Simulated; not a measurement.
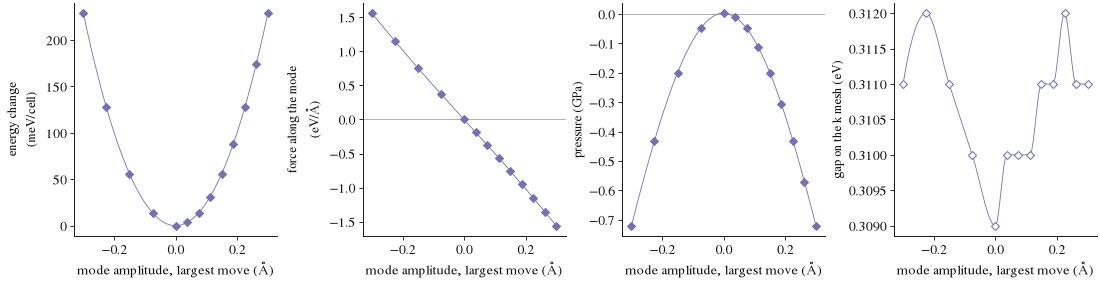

Plotted: energy change, force along the mode, pressure and gap on the k mesh against mode amplitude for InGaN₂, space group P3m1 (No. 156).

Structure:
```
CELL_PARAMETERS angstrom
3.35356 0.00000 0.00000
-1.67678 2.90426 0.00000
0.00000 0.00000 10.99943
ATOMIC_POSITIONS crystal
In 0.00000 0.00000 0.49856
In 0.00000 0.00000 0.99856
Ga 0.66667 0.33333 0.24796
Ga 0.66667 0.33333 0.74796
N 0.66667 0.33333 0.07300
N 0.66667 0.33333 0.57300
N 0.00000 0.00000 0.30128
N 0.00000 0.00000 0.80128
```

Displacement pattern for amplitude 1 (x, y, z for each atom, in the order of the cell):
```json
{"atom": "In1", "x": "0.00", "y": "1.00", "z": "0.00"}
{"atom": "In2", "x": "0.00", "y": "-1.00", "z": "0.00"}
{"atom": "Ga3", "x": "0.00", "y": "-0.61", "z": "0.00"}
{"atom": "Ga4", "x": "0.00", "y": "0.61", "z": "0.00"}
{"atom": "N5", "x": "0.00", "y": "-0.94", "z": "0.00"}
{"atom": "N6", "x": "0.00", "y": "0.94", "z": "0.00"}
{"atom": "N7", "x": "0.00", "y": "-0.53", "z": "0.00"}
{"atom": "N8", "x": "0.00", "y": "0.53", "z": "0.00"}
```

How it was computed, with an electronic-structure code: a normal mode of the cell frozen into a crystal at growing amplitude, by plane-wave density functional theory with PAW datasets, free energies less that of the undisturbed cell, pressure positive in compression; scalar-relativistic. Level: PBEsol, no spin polarisation.

wave cutoff 420 eV; k mesh 12×12×4; occupations Gaussian; smearing width 0.03 eV; k shift (0, 0, 0) (mesh steps); start relaxed.

The points at mode amplitude −0.225, −0.075, 0.15 and 0.3 follow from computed ones by symmetry.

> Is the starting structure at a minimum along this coordinate?

Yes: the energy rises on both sides of the starting structure, which is therefore a minimum along this path.

> Read off the course of the force along the mode.

It falls from 1.56 eV/Å at mode amplitude −0.3000 Å to −1.56 eV/Å at 0.3000 Å, and changes sign near 0.000 Å.

> How does the pressure vary with mode amplitude?

It goes from −0.720 GPa at mode amplitude −0.3000 Å to −0.720 GPa at 0.3000 Å, not monotonically, with a high of 0.003 GPa at 0.0000 Å.

Cost: 9 of the runs behind this (PBEsol single point; inputs of 8 atoms) took 22 to 41 s of wall time each (median 39 s), on 2 threads of Arm Neoverse V1. Launch command: `dft run input.yaml --threads 2 --pin off --max-ram 5120MiB --backend cpu --events-out ev --progress --plain --runs-dir out`. The hosts were shared, so the times are rough. The program was a development build.
